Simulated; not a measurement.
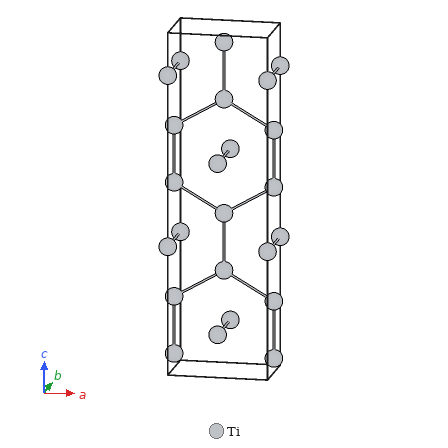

System: Ti, space group P6/mmm (No. 191). The picture shows the cell.

Starting cell:
```xyz
12
Lattice="2.2840 -3.9560 0.0000 0.0000 0.0000 -2.8246 13.7041 7.9120 0.0000" Properties=species:S:1:pos:R:3 pbc="T T T"
Ti   14.2751    2.9670    0.0000
Ti    2.8550   -0.9890    0.0000
Ti    5.1390    2.9670    0.0000
Ti    9.7070    2.9670    0.0000
Ti   14.2751    5.6044   -1.4123
Ti    2.8550    1.6483   -1.4123
Ti    7.4230    1.6483   -1.4123
Ti    9.7070    5.6044   -1.4123
Ti    0.5710    0.3297   -1.4123
Ti    5.1390    0.3297   -1.4123
Ti    7.4230    4.2857   -1.4123
Ti   11.9911    4.2857   -1.4123
```

How it was computed, with an electronic-structure code: rigid opening of a crystal across a plane by lengthening cell vector c along the normal, one cut a cell, unrelaxed, by plane-wave density functional theory with PAW datasets, free energies less that of the undisturbed cell; scalar-relativistic. Level: r2SCAN, no spin polarisation.

wave cutoff 500 eV; k mesh 10×16×3; occupations Gaussian; smearing width 0.15 eV; k shift (0, 0, 0) (mesh steps); start relaxed; height of the cut 0 (fraction of cell vector c).

Describe the result: the separation energy and traction against opening. The opening takes the values 0.0, 0.5, 1.0, 2.0, 3.0 Å.

The separation energy rises from 0.0 mJ/m² at opening 0.0 Å to 4488.9 mJ/m² at 3.0 Å. The traction goes from 0.04 GPa at opening 0.0 Å to 5.15 GPa at 3.0 Å, not monotonically, with a high of 22.71 GPa at 1.0 Å.

| opening (Å) | separation energy (mJ/m²) | traction (GPa) |
| --- | --- | --- |
| 0.0 | 0.0 | 0.04 |
| 0.5 | 645.7 | 21.27 |
| 1.0 | 1792.3 | 22.71 |
| 2.0 | 3613.6 | 13.12 |
| 3.0 | 4488.9 | 5.15 |

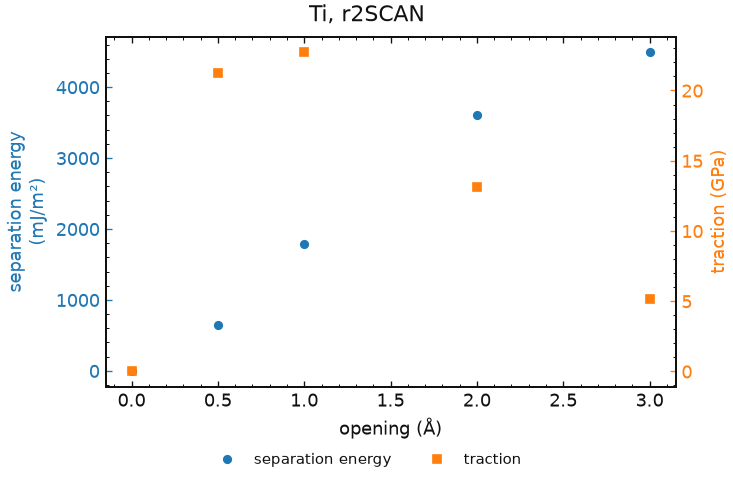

Timing: 5 of the runs behind this (r2SCAN single point; inputs of 12 atoms) needed 4.6 to 7.1 min of wall time each (median 5.4 min), on 2 threads of Intel Xeon at 2.5 GHz (Skylake/Cascade Lake). Launch command: `dft run input.yaml --threads 2 --pin off --max-ram 5120MiB --backend cpu --events-out ev --progress --plain --runs-dir out`. The hosts were shared with other jobs. The program was a development build.
